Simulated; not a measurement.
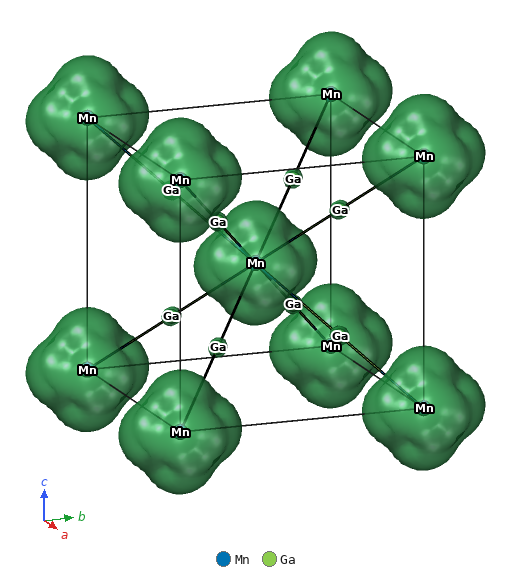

MnGa₄. Isosurfaces of the spin density at +0.005 (green) and −0.005 e/Å³ (red), seen slightly off an axis. Sticks mark near contacts.

Space group Im-3m; a structure from a database of computed crystals, not necessarily the ambient phase; spin-polarised.

The calculation used DFT PBEsol, scalar-relativistic, plane waves, PAW.

In a PAW calculation such maps are meaningful between the atoms, not at the nuclei.

```xyz
10
Lattice="5.5437 0.0000 0.0000 0.0000 5.5437 0.0000 0.0000 0.0000 5.5437" Properties=species:S:1:pos:R:3 pbc="T T T"
Mn    0.0000    0.0000    0.0000
Mn    2.7719    2.7719    2.7719
Ga    1.3859    1.3859    4.1578
Ga    4.1578    4.1578    1.3859
Ga    1.3859    4.1578    1.3859
Ga    4.1578    1.3859    4.1578
Ga    4.1578    1.3859    1.3859
Ga    1.3859    4.1578    4.1578
Ga    1.3859    1.3859    1.3859
Ga    4.1578    4.1578    4.1578
```

Where is the spin, and how is it ordered?

Answer. The spin density sits on Mn: +0.6 μB (×2) in one cell of 10 atoms: parallel moments, as they must be, since the calculation's own cell holds one magnetic site. The cell of the calculation (5 atoms) carries 0.5 μB of net spin moment. Only one sign reaches the isovalue.

Time and hardware: a run of the PBEsol single point behind this (5 atoms in its input) took 37 s on one thread of Intel Xeon Platinum 8375C (Ice Lake), with a peak memory of 0.58 GiB. Command: `dft run input.yaml --threads 1 --pin off --max-ram 2560MiB --backend cpu --events-out ev --progress --plain --runs-dir out`. The host was shared, so the time is rough. The program was a development build.
